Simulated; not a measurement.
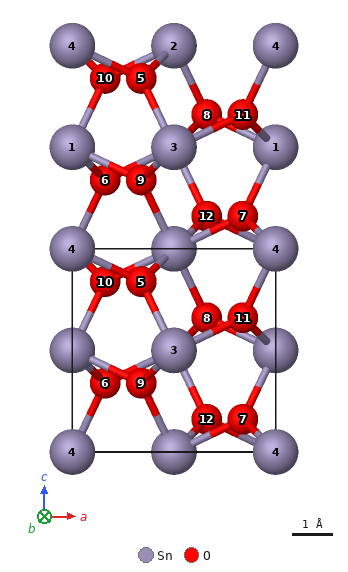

This is the input geometry for a relaxation of solid SnO2 (set up in Pa-3) (coarse preliminary run). Style: ball-and-stick. Shown: the cell of the calculation, repeated 1 × 1 × 2 with one cell outlined, along the b axis.

Method: DFT r2SCAN, scalar-relativistic, plane waves, PAW.

Input file:
```yaml
crystal:
  lattice:
    - [5.175256, 0.0, 0.0]
    - [0.0, 5.175256, 0.0]
    - [0.0, 0.0, 5.175256]
  atoms:
    - { symbol: Sn, position: [0.0, 0.5, 0.5] }
    - { symbol: Sn, position: [0.5, 0.5, 0.0] }
    - { symbol: Sn, position: [0.5, 0.0, 0.5] }
    - { symbol: Sn, position: [0.0, 0.0, 0.0] }
    - { symbol: O, position: [0.338902, 0.161098, 0.838902] }
    - { symbol: O, position: [0.161098, 0.838902, 0.338902] }
    - { symbol: O, position: [0.838902, 0.338902, 0.161098] }
    - { symbol: O, position: [0.661098, 0.661098, 0.661098] }
    - { symbol: O, position: [0.338902, 0.338902, 0.338902] }
    - { symbol: O, position: [0.161098, 0.661098, 0.838902] }
    - { symbol: O, position: [0.838902, 0.161098, 0.661098] }
    - { symbol: O, position: [0.661098, 0.838902, 0.161098] }
basis:
  ecutwfc: 500
kpoints:
  mp_grid: { grid: [4, 4, 4] }
hamiltonian:
  xc: r2scan
scf:
  occupations: { method: gaussian, width: 0.1 }
output:
  forces: true
  stress: true
  eigenvalues: true
relax:
  adjacent_minimum: "off"
  f_tol: 0.05
  max_steps: 80
  cell: { stress_tol: 0.5 }
```

Command:
```bash
dft run input.yaml --threads 2 --pin off --max-ram 5120MiB --backend cpu --events-out ev --progress --plain --runs-dir out
```

**What does the optimiser find from here?**

The energy falls by 0.174 eV per cell of the calculation in 2 accepted moves (3 points after the start). Largest force component: 0.0095 eV/Å at the start, 0.00014 eV/Å at the end. Pressure: −9.06 GPa at the start and −0.06 GPa at the end. At 1 point the geometry stayed and the basis and grid were re-selected for the new cell (energy shift of 3.2 meV per cell of the calculation at most each time). The largest moves relative to the cell, 0.007 Å, are those of 8 atoms (O5, O6, O7, O8 and others). O9 goes along [1 1 1]. Sn stays in place. The volume changes by −4.2 %, with a = b = c 5.175 → 5.101 Å (−1.4 %). Near-neighbour distances that change, for instance: Sn1–O10 2.113 → 2.083 Å. The space group stays Pa-3 (No. 205).

The end point in the same view:

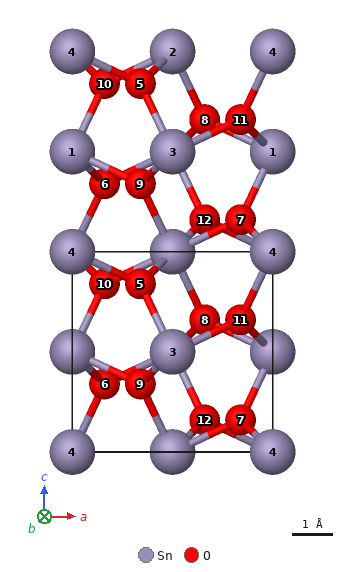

Timing: the r2SCAN cell relaxation behind this (12 atoms in its input) took 22 s of wall time on 2 threads of AMD EPYC 7R32 (Zen 2), with a peak memory of 0.78 GiB. The host was shared, and the program was a development build.
